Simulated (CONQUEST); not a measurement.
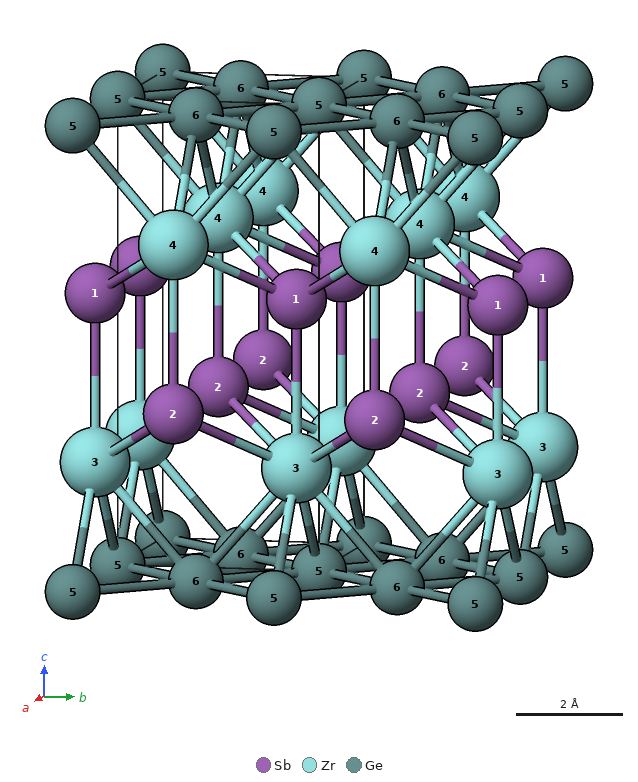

Fig. 1: The input geometry (ball-and-stick view of the cell of the calculation, repeated 2 × 2 × 1, seen slightly off an axis; atoms are numbered from 1 in the order of the input).

Density-of-states run, with input and output: ZrGeSb

ZrGeSb (P4/nmm, 6 atoms in the cell), computed with Kohn-Sham DFT of a periodic cell, AM05, PseudoDojo NC PBEsol, no spin polarisation (CONQUEST 1.3).

The structure derives from a Materials Project entry. It belongs to a series of runs on one base structure; here: volume scaled by 1.08.

## Input file
```
IO.Title ZrGeSb
IO.Coordinates coords.dat
IO.FractionalAtomicCoords F
IO.Iprint 2
IO.Iprint_init 1
General.NumberOfSpecies 3
General.PseudopotentialType hamann
General.FunctionalType -120135
General.DifferentFunctional T
AtomMove.TypeOfRun static
AtomMove.FullStress T
Grid.GridCutoff 100
DM.SolutionMethod diagon
Diag.MPMesh T
Diag.GammaCentred T
Diag.MPMeshX 5
Diag.MPMeshY 5
Diag.MPMeshZ 2
Diag.kT 0.00099223
minE.SCTolerance 1e-6
SC.MaxIters 100
IO.AtomChargeOutput T
IO.writeDOS T
IO.write_proj_DOS T
%block ChemicalSpeciesLabel
1 121.750 Sb
2 91.220 Zr
3 72.610 Ge
%endblock
```

Run on 1 thread of AMD EPYC (Zen 5), 16 GiB of memory available, shared host.

Launch command:
```bash
Conquest, then PostProcessCQ with the Process lines added to Conquest_input
```

## Output
```
Simulation cell dimensions:     7.4095 a0 x     7.4095 a0 x    16.8972 a0

      Atomic coordinates (a0)
         Atom         X         Y         Z  Species
            1    3.7047    0.0000   10.3356        1
            2    0.0000    3.7047    6.5616        1
            3    3.7047    0.0000    4.2143        2
            4    0.0000    3.7047   12.6829        2
            5    0.0000    0.0000    0.0000        3
            6    3.7047    3.7047    0.0000        3

         Monkhorst-Pack mesh:   5 x   5 x   2 gamma-centred
        This calculation includes non-local pseudopotentials,
         with a maximum core radius of      8.21534024

    Job title: ZrGeSb
    Job to be run: static calculation

    Ground state search:
      Support functions represented with PAO basis
      1:1 PAO to SF mapping
      Non-spin-polarised electrons
      Solving for the K matrix using diagonalisation
      Using Fermi-Dirac smearing

    Integration grid size:     36 x   36 x   80

    Integration grid spacing:  0.206 a0 x 0.206 a0 x 0.211 a0

    Number of species:  3
    --------------------------------------------------------
    |   #  mass (au)  Charge (e)  SF Rad (a0)  NSF  Label  |
    --------------------------------------------------------
    |   1    121.750      15.000        7.815   18  Sb     |
    |   2     91.220      12.000        8.449   19  Zr     |
    |   3     72.610      14.000        7.393   18  Ge     |
    --------------------------------------------------------
          SCF tolerance:                 0.00000100
          SCF iterations:               100

    LibXC version:  6. 2. 2
    Using the GGA functional Armiento & Mattsson 05
    Using the GGA functional Armiento & Mattsson 05

           radial cut-off to be used is taken to be max PAO cut-off radius for this species:    7.435009

           greatest ang. mom. for making density from PAOs:  2

           radial cut-off to be used is taken to be max PAO cut-off radius for this species:    8.215340

           greatest ang. mom. for making density from PAOs:  2

           radial cut-off to be used is taken to be max PAO cut-off radius for this species:    7.094792

           greatest ang. mom. for making density from PAOs:  2
    Minimum blocs/proc is     1620. Maximum blocs/proc is     1620
    set_atom_dens: In set_atomic_density, electrons :      82.000000000000
 matrix_size & matrix_size_padH =          110         110

    Screened ion int: energy:    -350.042204599977 Ha

    new_SC_potl: Starting.  Tolerance:  0.10000E-05

    PulayMixSC: Starting Pulay mixing, A_up =  0.500 A_dn =  0.500
    PulayMixSC: Spin non-polarised calculation.
          Harris-Foulkes Energy            :      -460.773912318023690 Ha
          GroundState Energy (E-(1/2)TS)   :      -460.774106424532079 Ha
          Free Energy (E-TS)               :      -460.774300531040524 Ha
          DFT Total Energy                 :      -460.744349929008138 Ha
          Total number of electrons        :        82.000000000000298
    PulayMixSC: Pulay iteration     1 residual:              0.10412E-02
          Harris-Foulkes Energy            :      -460.760079631565247 Ha
          GroundState Energy (E-(1/2)TS)   :      -460.760285659984959 Ha
          Free Energy (E-TS)               :      -460.760491688404727 Ha
          DFT Total Energy                 :      -460.737338923740879 Ha
          Total number of electrons        :        82.000047331350515
    PulayMixSC: Pulay iteration     2 residual:              0.40959E-03
          Harris-Foulkes Energy            :      -460.789159540085393 Ha
          GroundState Energy (E-(1/2)TS)   :      -460.789315835627235 Ha
          Free Energy (E-TS)               :      -460.789472131169077 Ha
          DFT Total Energy                 :      -460.554590890565635 Ha
          Total number of electrons        :        82.000077375188695
    PulayMixSC: Pulay iteration     3 residual:              0.71686E-03
          Harris-Foulkes Energy            :      -460.755896296696449 Ha
          GroundState Energy (E-(1/2)TS)   :      -460.756065918652382 Ha
          Free Energy (E-TS)               :      -460.756235540608259 Ha
          DFT Total Energy                 :      -460.754956801263745 Ha
          Total number of electrons        :        82.000083188071130
    PulayMixSC: Pulay iteration     4 residual:              0.86673E-04
          Harris-Foulkes Energy            :      -460.755777124805036 Ha
          GroundState Energy (E-(1/2)TS)   :      -460.755948723597442 Ha
          Free Energy (E-TS)               :      -460.756120322389847 Ha
          DFT Total Energy                 :      -460.755628397185944 Ha
          Total number of electrons        :        82.000088704741700
    PulayMixSC: Pulay iteration     5 residual:              0.49159E-04
          Harris-Foulkes Energy            :      -460.755748843641811 Ha
          GroundState Energy (E-(1/2)TS)   :      -460.755916608788027 Ha
          Free Energy (E-TS)               :      -460.756084373934243 Ha
          DFT Total Energy                 :      -460.755741220005859 Ha
          Total number of electrons        :        82.000092228494026
    PulayMixSC: Pulay iteration     6 residual:              0.10878E-04
          Harris-Foulkes Energy            :      -460.755745486095634 Ha
          GroundState Energy (E-(1/2)TS)   :      -460.755914007339584 Ha
          Free Energy (E-TS)               :      -460.756082528583534 Ha
          DFT Total Energy                 :      -460.755745244493880 Ha
          Total number of electrons        :        82.000092964135831
    PulayMixSC: Pulay iteration     7 residual:              0.15251E-05
          Harris-Foulkes Energy            :      -460.755745301002264 Ha
          GroundState Energy (E-(1/2)TS)   :      -460.755913850401896 Ha
          Free Energy (E-TS)               :      -460.756082399801528 Ha
          DFT Total Energy                 :      -460.755745298143893 Ha
          Total number of electrons        :        82.000092739917747
    PulayMixSC: Pulay iteration     8 residual:              0.37020E-06
    PulayMixSC: Reached SCF tolerance of  0.37020E-06 after      8 iterations
      | Number of electrons      =        82.000093
      |* band energy as 2Tr[K.H] =       -78.231448487132610 Ha
      |  screened ion-ion energy =      -350.042204599976856 Ha
      |  Ha correction           =         2.154771801210314 Ha
      |  XC correction           =       -34.636870340294621 Ha
      | GS Energy as E-(1/2)TS   =      -460.755913850401896 Ha
      | Free Energy as E-TS      =      -460.756082399801528 Ha
      |* Harris-Foulkes energy   =      -460.755745301002264 Ha
      |* DFT total energy        =      -460.755745298143893 Ha
      |  estimated accuracy      =        -0.000000002858371 Ha
    get_E_and_F: Change in energy during last step of electronic optimisation:  0.18509E-06

    BIBLIOGRAPHY: Please consider citing the following references in the conquest.bib file

    CONQUEST:         Bowler2002pt, Miyazaki2004, Nakata2020
    Basis:            Bowler2019
    DM:               Bowler:2006xr
    Pseudopotentials: Hamann2013, Bowler2019
    XC references from LibXC:
      R. Armiento and A. E. Mattsson.,  Phys. Rev. B 72, 085108 (2005)
      R. Armiento and A. E. Mattsson.,  Phys. Rev. B 72, 085108 (2005)

    Warnings written to file Conquest_warnings; please check
```

## File coords.dat
```
    7.4094952413     0.0000000000     0.0000000000
    0.0000000000     7.4094952413     0.0000000000
    0.0000000000     0.0000000000    16.8972111663
6
  3.7047476207   0.0000000000  10.3355958951 1 T T T
  0.0000000000   3.7047476207   6.5616152712 1 T T T
  3.7047476207   0.0000000000   4.2143454340 2 T T T
  0.0000000000   3.7047476207  12.6828657323 2 T T T
  0.0000000000   0.0000000000   0.0000000000 3 T T T
  3.7047476207   3.7047476207   0.0000000000 3 T T T
```

## File PostProcessCQ.log
```
CONQUEST charge density conversion and STM image simulation

D. R. Bowler (UCL) and A. Nakata (NIMS)

  Creating projected density of states (pDOS); also generating DOS

  Calculating density of states (DOS)
    Reading k-points from eigenvalues file, not setting from input file
    Fermi level:     -0.20628 Ha   (=    -5.613 eV)
  Reading bands between   -0.100E+13Ha and    0.100E+13Ha
  Bands     1 to   110 were written out by CONQUEST
  DOS lower limit set by user:     -0.80630 Ha
  DOS upper limit set by user:      0.19370 Ha
  Sigma set by user:     0.005000 Ha
  Dividing DOS into   301 bins of width     0.003467 Ha
 iDOS_low is    27.999999999999496
  DOS between      -0.826 Ha and Ef integrates to       26.000 electrons
  DOS between      -0.826 Ha and       0.214 Ha integrates to       68.023 electrons

  Calculating projected density of states (DOS)
    Resolving in l
    Producing pDOS for all atoms in cell
  Opening block file: hilbert_make_blk.dat
  Original run on        1 processors
  Results of integrating pDOS between      -0.826 and       0.214 Ha (electrons per atom).
       Atom       Total        l=0        l=1        l=2
          1       4.996      1.637      3.093      0.267
          2       4.996      1.637      3.093      0.267
          3       3.917      0.320      0.691      2.907
          4       3.917      0.320      0.691      2.907
          5       4.087      1.470      2.292      0.325
          6       4.087      1.470      2.292      0.325
  Integrated pDOS:      26.000 electrons
```

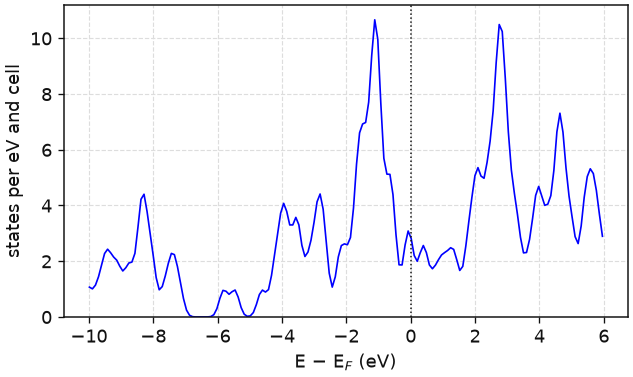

Fig. 2: Density of states from the levels on the mesh of the run, whose fine structure reflects that mesh, with energies from the Fermi level of the run. At the top of the window the curve may fall because the computed bands end.

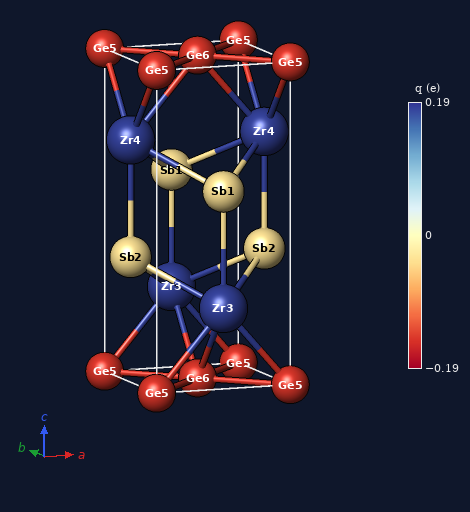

Fig. 3: Mulliken charges, as the colour of each atom (ball-and-stick view of the cell of the calculation, seen slightly off an axis; atoms are numbered from 1 in the order of the input). By element: Sb −0.03, Zr +0.18 and Ge −0.15 e.

## Summary

- outcome: converged
- space group (tolerance 0.01 Å): P4/nmm (129)
- electrons treated: 82
- free energy: −12537.8117 eV
- Fermi energy of the self-consistent step: −5.613 eV
- gap on the k-point mesh: none (metallic)
- wall time: 39 s
- peak memory: 0.85 GiB

Further notes kept with the run: read_and_write: Functional in input file differs to pseudopotential but proceeding: -120135 -116133. Points of doubt noted for this run: potential of other functional.
